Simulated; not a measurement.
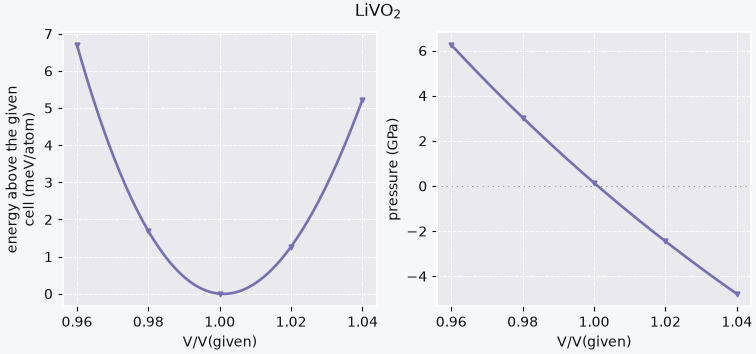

The figure shows the energy above the given cell and pressure against V/V(given) for LiVO₂, space group R-3m (No. 166).

Cell as given: a = 5.028 Å, b = 5.028 Å, c = 5.028 Å, α = 33.66°, β = 33.66°, γ = 33.66°; 4 atoms.

How it was computed, with an electronic-structure code: plane-wave density functional theory, PAW datasets, Gaussian smearing 0.05 eV: equation of state, the given zero-pressure cell scaled in volume with shape and atoms relaxed (as far as symmetry leaves them free). Level: PBEsol with D3(BJ), collinear spin. Hubbard U_eff: V 3.25 eV. The state reached is ferromagnetic.

```tsv
setting	value
exact exchange fraction	0
fraction rule	fixed
exchange screening	0 1/Å
wave cutoff	420 eV
k mesh	10×10×10
```

V(given) is 8.70 Å³/atom.

Give the values behind the plot as a table.

```
V/V(given)  energy above the given cell (meV/atom)  pressure (GPa)
      0.96                                    6.70            6.25
      0.98                                    1.69            3.03
      1.00                                    0.00            0.14
      1.02                                    1.27           -2.45
      1.04                                    5.23           -4.78
```

Limits of the calculation: state of the open shells carried from another run.

Time and hardware: 5 of the runs behind this (inputs of 4 atoms) took 15 to 17 s of wall time each (median 16 s), on 4 threads of Arm Neoverse V1. Launch command: `dft run input.yaml --threads 4 --pin off --max-ram 8192MiB --backend cpu --events-out ev --progress --plain --runs-dir out`. The hosts were shared, and the program was a development build.
